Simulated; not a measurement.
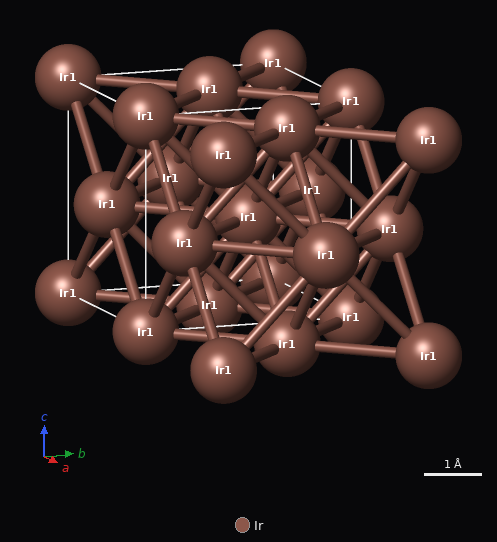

**Figure 1.** The structure as given in the input (ball-and-stick view of the cell 4 times as large as that of the calculation, set on its symmetry axes, repeated 2 × 1 × 1, seen slightly off an axis; atoms are numbered from 1 in the order of the input). Near neighbours in the crystal (not all of them lie inside the picture): Ir has 12 Ir at 2.73 Å.

# What a change does: single-point calculation on Ir

System: Ir (Fm-3m, 1 atom in the cell).
Method of run A: DFT, LDA, plane waves, PAW, no spin polarisation.

The structure derives from an entry of the Crystallography Open Database. Text and figures count atoms from 1; the logs count them from 0 in places.

## Input, run A
```yaml
crystal:
  lattice:
    - [0.0, 1.9288221311, 1.9288221311]
    - [1.9288221311, 0.0, 1.9288221311]
    - [1.9288221311, 1.9288221311, 0.0]
  atoms:
    - { symbol: Ir, position: [0.0, 0.0, 0.0] }
basis:
  ecutwfc: 420
kpoints:
  mp_grid: { grid: [20, 20, 20] }
hamiltonian:
  xc: lda
scf:
  occupations: { method: fermi_dirac, width: 0.05 }
output:
  forces: true
  eigenvalues: true
  stress: true
```

Command:
```bash
dft run input.yaml --threads 1 --pin off --max-ram 3072MiB --backend cpu --events-out ev --progress --plain --runs-dir out
```

Hardware: 1 thread of Intel Xeon (Granite Rapids), 32 GiB of memory available, shared host.

## Output, shortened to warnings, some set-up lines, iterations and results (run A)
```
Basis set: ecut = 420 eV, 283 PW (Γ)
Symmetry: 48 space group operations
k-points: 256 of 8000
Initial density: superposition of atomic densities (neutral atoms: chi_scale 0, normalization atom), corrected by the library's trained network
[...]
SCF iter   1: F=—  HF=-11663.378316 eV  |F-HF|=—  |Δ(HF+E_count)|=         —  Δρ=5.80e-3  dr2=7.78e-4  ethr=1.77e-3  ⟨swp⟩=5.1  Hψ=17172  notcnv=0
SCF iter   2: F=—  HF=-11663.378398 eV  |F-HF|=—  |Δ(HF+E_count)|=   8.15e-5  Δρ=2.90e-3  dr2=1.83e-4  ethr=4.58e-6  ⟨swp⟩=1.9  Hψ=6153  notcnv=0
SCF iter   3: F=—  HF=-11663.378489 eV  |F-HF|=—  |Δ(HF+E_count)|=   9.10e-5  Δρ=2.61e-4  dr2=4.79e-6  ethr=1.07e-6  ⟨swp⟩=1.2  Hψ=3618  notcnv=0
SCF iter   4: F=—  HF=-11663.378484 eV  |F-HF|=—  |Δ(HF+E_count)|=   5.05e-6  Δρ=8.30e-5  dr2=4.13e-7  ethr=2.82e-8  ⟨swp⟩=2.2  Hψ=5208  notcnv=0
SCF iter   5: F=-11663.378483 eV  HF=-11663.378483 eV  |F-HF|=2.66e-8  |Δ(HF+E_count)|=   1.27e-7  Δρ=1.83e-5  dr2=3.51e-8  ethr=2.43e-9  ⟨swp⟩=2.1  Hψ=4339  notcnv=0
SCF iter   6: F=-11663.378483 eV  HF=-11663.378483 eV  |F-HF|=5.49e-9  |Δ(HF+E_count)|=   8.19e-9  Δρ=8.57e-6  dr2=7.43e-9  ethr=2.07e-10  ⟨swp⟩=2.0  Hψ=9969  notcnv=0
SCF 1 converged in 6 iterations: F = -11663.378483 eV  dr2 = 7.43e-9
SCF converged after 6 iterations
Free energy (F): -11663.378483 eV
Harris-Foulkes:  -11663.378483 eV  (|F-HF|=5.49e-9)
Internal energy: -11663.373043 eV  (E = F + TS)
E sigma→0 (E₀):  -11663.375763 eV
Entropy (-TS):   -0.005440 eV (-5.440 meV/atom)
Fermi energy:    24.956016 eV
--- Per-component energies (eV) ---
  E_band       = -95.509256
  E_kinetic    = 622.922110
  E_local      = -1087.505608  (includes V_loc(G=0)·N_el)
  E_nonlocal   = 79.634998
  E_hartree    = 413.641762
  E_xc         = -266.332452
  E_vxc        = -299.769062  (∫ρ·V_xc dr)
  E_paw        = -8953.147605  (= ΣΔE_a)
  E_vpaw       = -238.078507  (= ΣTr[D̂ρ^β])
  E_aug_tail   = 0.000041  (compensation charges beyond the density's cutoff)
  E_ewald      = -2472.997892
  E_core_change = 0.411602  (= ΣΔE_core)
  E_smearing   = -0.005440  (= −TS)
  E_closure    = 0.000000  (closes the sum)
  Σ components = -11663.378483   (vs F -11663.378483, Δ=0.00e0)
--- Forces (eV/Å), atoms counted from 1 ---
  atom   1  Ir     0.00000000    -0.00000000     0.00000000
  max |Σ_I F_I| component: 1.56e-31 eV/Å
--- Stress (GPa, compression-positive) ---
      -13.579968       0.000000       0.000000
        0.000000     -13.579968       0.000000
        0.000000       0.000000     -13.579968
  P = ⅓ Tr σ = -13.5800 GPa (-135.800 kbar)
```

For run B the input was changed thus:
```diff
-  xc: lda
+  xc: pbesol
-  occupations: { method: fermi_dirac, width: 0.05 }
+  occupations: { method: fermi_dirac, width: 0.15 }
```

How does run B compare with run A?

The total energies belong to different methods, so their difference says nothing on which is more stable or more accurate. The pressure goes from −13.58 to −7.22 GPa. The functional changes from LDA to PBEsol. The number of SCF iterations is the same.

## Output, shortened to warnings, some set-up lines, iterations and results (run B)
```
Basis set: ecut = 420 eV, 283 PW (Γ), exchange–correlation on 40×40×40 points (8 copies of the dense FFT grid, shifted against one another)
Symmetry: 48 space group operations
k-points: 256 of 8000
Initial density: superposition of atomic densities (neutral atoms: chi_scale 0, normalization atom), corrected by the library's trained network
[...]
SCF iter   1: F=—  HF=-11799.062753 eV  |F-HF|=—  |Δ(HF+E_count)|=         —  Δρ=5.71e-3  dr2=2.08e-3  ethr=1.77e-3  ⟨swp⟩=5.0  Hψ=16092  notcnv=0
SCF iter   2: F=—  HF=-11799.062407 eV  |F-HF|=—  |Δ(HF+E_count)|=   3.46e-4  Δρ=2.37e-3  dr2=1.26e-4  ethr=1.22e-5  ⟨swp⟩=2.4  Hψ=6767  notcnv=0
SCF iter   3: F=—  HF=-11799.062527 eV  |F-HF|=—  |Δ(HF+E_count)|=   1.19e-4  Δρ=1.09e-3  dr2=2.56e-5  ethr=7.42e-7  ⟨swp⟩=1.2  Hψ=3594  notcnv=0
SCF iter   4: F=—  HF=-11799.062561 eV  |F-HF|=—  |Δ(HF+E_count)|=   3.40e-5  Δρ=4.78e-5  dr2=1.20e-7  ethr=1.50e-7  ⟨swp⟩=2.1  Hψ=4530  notcnv=0
SCF iter   5: F=-11799.062561 eV  HF=-11799.062561 eV  |F-HF|=6.55e-9  |Δ(HF+E_count)|=   2.41e-8  Δρ=8.92e-6  dr2=9.27e-9  ethr=7.05e-10  ⟨swp⟩=2.3  Hψ=4872  notcnv=0
SCF iter   6: F=-11799.062561 eV  HF=-11799.062561 eV  |F-HF|=1.95e-10  |Δ(HF+E_count)|=   3.17e-9  Δρ=1.52e-6  dr2=2.74e-10  ethr=5.45e-11  ⟨swp⟩=1.8  Hψ=10092  notcnv=0
SCF 1 converged in 6 iterations: F = -11799.062561 eV  dr2 = 2.74e-10
SCF converged after 6 iterations
Free energy (F): -11799.062561 eV
Harris-Foulkes:  -11799.062561 eV  (|F-HF|=1.95e-10)
Internal energy: -11798.993003 eV  (E = F + TS)
E sigma→0 (E₀):  -11799.027782 eV
Entropy (-TS):   -0.069558 eV (-69.558 meV/atom)
Fermi energy:    25.158226 eV
--- Per-component energies (eV) ---
  E_band       = -92.172060
  E_kinetic    = 622.526729
  E_local      = -1082.595705  (includes V_loc(G=0)·N_el)
  E_nonlocal   = 75.759180
  E_hartree    = 412.970669
  E_xc         = -266.284528
  E_vxc        = -299.411623  (∫ρ·V_xc dr)
  E_paw        = -9088.636791  (= ΣΔE_a)
  E_vpaw       = -234.392634  (= ΣTr[D̂ρ^β])
  E_aug_tail   = 0.000051  (compensation charges beyond the density's cutoff)
  E_ewald      = -2472.997892
  E_core_change = 0.265285  (= ΣΔE_core)
  E_smearing   = -0.069558  (= −TS)
  E_closure    = 0.000000  (closes the sum)
  Σ components = -11799.062561   (vs F -11799.062561, Δ=0.00e0)
--- Forces (eV/Å), atoms counted from 1 ---
  atom   1  Ir    -0.00000000     0.00000000    -0.00000000
  max |Σ_I F_I| component: 5.55e-32 eV/Å
--- Stress (GPa, compression-positive) ---
       -7.215403      -0.000000       0.000000
        0.000000      -7.215403      -0.000000
        0.000000      -0.000000      -7.215403
  P = ⅓ Tr σ = -7.2154 GPa (-72.154 kbar)
```

## The two runs side by side

```csv
quantity,run A,run B
outcome,converged,converged
free energy per atom (eV),−11663.3785,−11799.0626
"energy per atom, smearing taken to zero (eV)",−11663.3758,−11799.0278
gap on the mesh (eV),0.00,0.00
pressure (GPa),−13.58,−7.22
largest force (eV/Å),0.000,0.000
SCF iterations,6,6
irreducible k-points,256,256
plane waves at Γ,283,283
wall time (shared host),1.4 s,1.4 s
```

For both runs: Results are sensitive to the k-point mesh. Spin–orbit coupling is left out, which matters for Ir. For run A: The cell is under a tension of 13.6 GPa at this level, so it is not at its volume of zero pressure. For run B: The cell is under a tension of 7.2 GPa at this level, so it is not at its volume of zero pressure.
